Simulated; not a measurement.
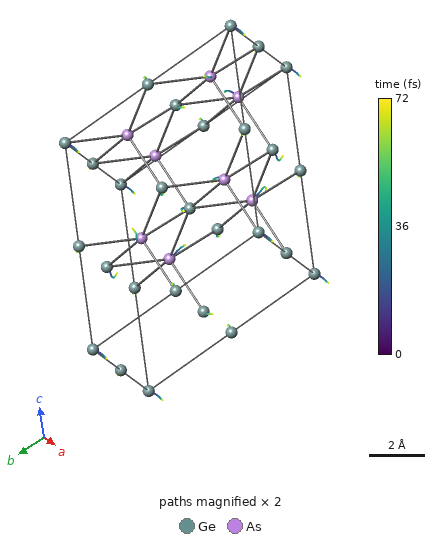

Molecular dynamics of a 16-atom cell of GeAs (set up in I4mm), 72 fs long. Lines trace each atom's path, coloured by time; spheres stand at the starting positions. The excursions are magnified 2 times. Seen from a free direction in the simulation cell.

The calculation used DFT PBEsol, scalar-relativistic, plane waves, PAW. Settings: plane-wave cutoff 420 eV; k-point mesh 2 × 2 × 2; Fermi-Dirac smearing 0.103 eV; volume 1.04 times that of the reference crystal; Langevin thermostat (NVT); set temperature 1200 K; time step 3 fs; friction 0.005 per fs.

Input
```yaml
crystal:
  lattice:
    - [0.0, -7.5277743704, 0.0]
    - [7.5277743704, 0.0, 0.0]
    - [-3.7638871852, 3.7638871852, 5.9087456431]
  atoms:
    - { symbol: Ge, position: [0.5, 0.0, 0.0] }
    - { symbol: Ge, position: [0.5, 0.5, 0.0] }
    - { symbol: Ge, position: [0.5, 0.0, 0.5] }
    - { symbol: Ge, position: [0.0, 0.0, 0.0] }
    - { symbol: Ge, position: [0.5, 0.5, 0.5] }
    - { symbol: Ge, position: [0.0, 0.5, 0.0] }
    - { symbol: Ge, position: [0.0, 0.0, 0.5] }
    - { symbol: Ge, position: [0.0, 0.5, 0.5] }
    - { symbol: As, position: [0.707, 0.207, 0.414] }
    - { symbol: As, position: [0.707, 0.707, 0.414] }
    - { symbol: As, position: [0.707, 0.207, 0.914] }
    - { symbol: As, position: [0.207, 0.207, 0.414] }
    - { symbol: As, position: [0.707, 0.707, 0.914] }
    - { symbol: As, position: [0.207, 0.707, 0.414] }
    - { symbol: As, position: [0.207, 0.207, 0.914] }
    - { symbol: As, position: [0.207, 0.707, 0.914] }
basis:
  ecutwfc: 420
kpoints:
  mp_grid: { grid: [2, 2, 2], shift: [0.5, 0.5, 0.5] }
hamiltonian:
  xc: pbesol
scf:
  occupations: { method: fermi_dirac, width: 0.1034 }
  lower_state_search: "off"
  convergence: { dr2_threshold: 1.0e-07 }
output:
  forces: true
  stress: true
md:
  timestep: 3.0
  n_steps: 24
  ensemble: nvt_langevin
  temperature: 1200.0
  initial_velocities: maxwell_boltzmann
  seed: 55086
  friction: 0.005
```

Command:
```bash
dft run input.yaml --threads 4 --pin off --max-ram 5120MiB --backend cpu --events-out ev --progress --plain --runs-dir out
```

Q: Describe the motion.

A: In the second half of the run the atoms are, in the root-mean-square, this far from where they began (common drift taken out): As 0.27 Å, Ge 0.20 Å. The run lasts only 72 fs, too short to tell vibration from diffusion.

Cost: 3 min on 4 threads of Arm Neoverse V1, on a shared host, peak memory 1.2 GiB.
